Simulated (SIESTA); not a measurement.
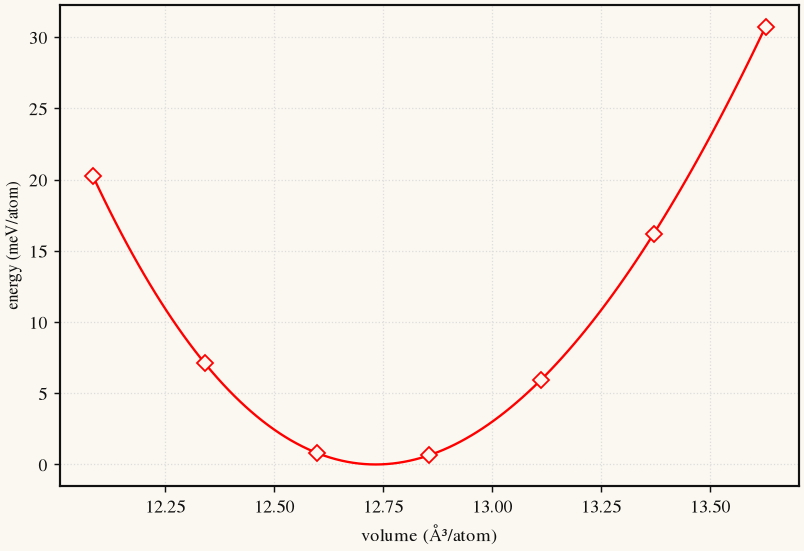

The plot gives the computed energy against volume for BaTiO₃, space group P4mm (No. 99).

Structure:
```cif
data_structure
_symmetry_space_group_name_H-M 'P 1'
_symmetry_Int_Tables_number 1
_cell_length_a 3.9998
_cell_length_b 3.9998
_cell_length_c 4.0180
_cell_angle_alpha 90.000
_cell_angle_beta 90.000
_cell_angle_gamma 90.000
_cell_volume 64.28
loop_
_atom_site_label
_atom_site_type_symbol
_atom_site_fract_x
_atom_site_fract_y
_atom_site_fract_z
_atom_site_occupancy
Ba1 Ba 0.00000 0.00000 0.00000 1
Ti1 Ti 0.50000 0.50000 0.49000 1
O1 O 0.00000 0.50000 0.51700 1
O2 O 0.50000 0.00000 0.51700 1
O3 O 0.50000 0.50000 0.01900 1
```

Method: DFT in numerical atomic orbitals with pseudopotentials, no spin polarisation; energies at scaled volumes of the given cell, shape and fractions fixed, counted from the fit's minimum, third-order Birch-Murnaghan fit (SIESTA 5.4.2). Level: PBEsol.

| setting | value |
| --- | --- |
| k mesh | 5×5×5 |
| occupations | Fermi–Dirac |
| smearing width | 0.05 eV |
| potentials | PseudoDojo 0.4 standard, converted to PSML, two zetas on semicore shells |
| program settings | basis DZP, mesh cutoff 800 Ry |

This calculation gives: equilibrium volume 12.73 Å³/atom and bulk modulus 178 GPa.

Now the level changes from PBEsol to LDA. What happens?

The equilibrium volume falls from 12.73 to 12.41 Å³/atom (−2.5 %) and the bulk modulus rises from 178 to 194 GPa (+9.0 %).

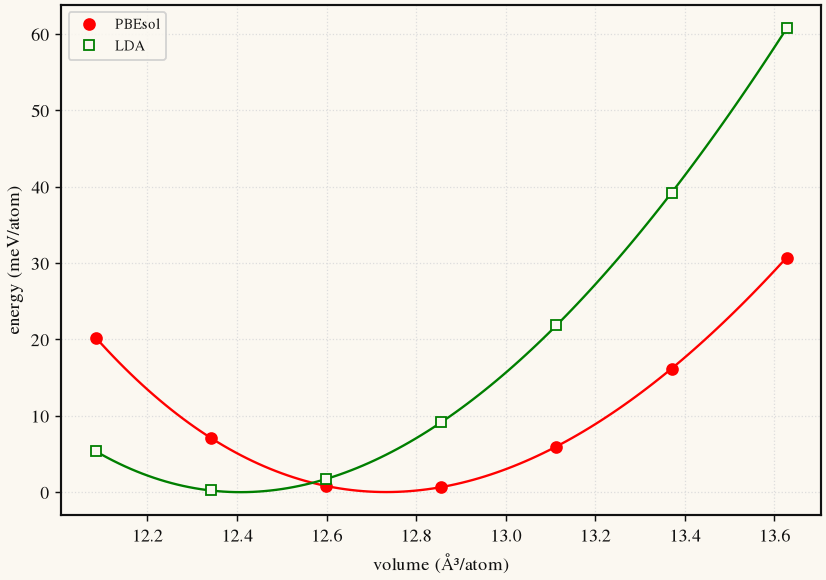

The two results together.

For both, limits of the calculation: mulliken charges mean little with such far-reaching orbitals; the atomic fractions, and in a volume scan the shape, are frozen while scaling, which makes layered, chain and framework solids too stiff.

V0 and the bulk modulus come from third-order Birch–Murnaghan fits.

Wall times with 5 atoms in the input: PBEsol single point (7 runs), 99 s to 2.1 min each; LDA single point (7 runs), 4.3 to 5.4 min each; PBEsol equation of state, 13 min; LDA equation of state, 34 min. They ran on one thread of Arm Neoverse V1 or Intel Xeon at 2.5 GHz (Skylake/Cascade Lake). Each time covers all that its run computed. The hosts were shared with other jobs, which can slow a run.
